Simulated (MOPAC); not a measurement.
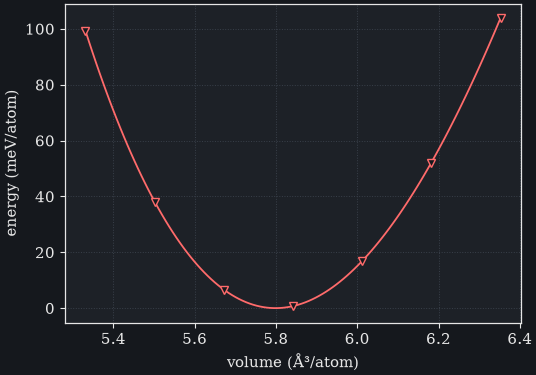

Plotted: energy against volume.

Calculation (MOPAC 23.2.5): tight-binding or semiempirical theory, no spin polarisation; energies at scaled volumes of the given cell, shape and fractions fixed, counted from the fit's minimum, third-order Birch-Murnaghan fit. Level: PM6.

For which of these solids was it computed?
A. KI, Fm-3m (No. 225)
B. ZrPbO₃, Pm-3m (No. 221)
C. C, Fd-3m (No. 227)

Answer. C, C: energy from 1 meV/atom to 104 meV/atom, V0 5.799 Å³/atom, B0 734 GPa. The others give: ZrPbO₃, energy from 1 meV/atom to 128 meV/atom, V0 14.15 Å³/atom, B0 255 GPa; KI, energy from 0.17 meV/atom to 31.65 meV/atom, V0 45.37 Å³/atom, B0 25.1 GPa.

For C, limits of the calculation: gamma point supercell.

For KI, limits of the calculation: gamma point supercell.

For ZrPbO₃, limits of the calculation: gamma point supercell; spin-orbit coupling left out, heavy elements.

Cost: 17 timed runs behind this needed 5 to 94 s of wall time each (median 13 s), on one thread of Arm Neoverse N1. Launch command of the longest: `mopac C.mop`. The hosts were shared with other jobs.
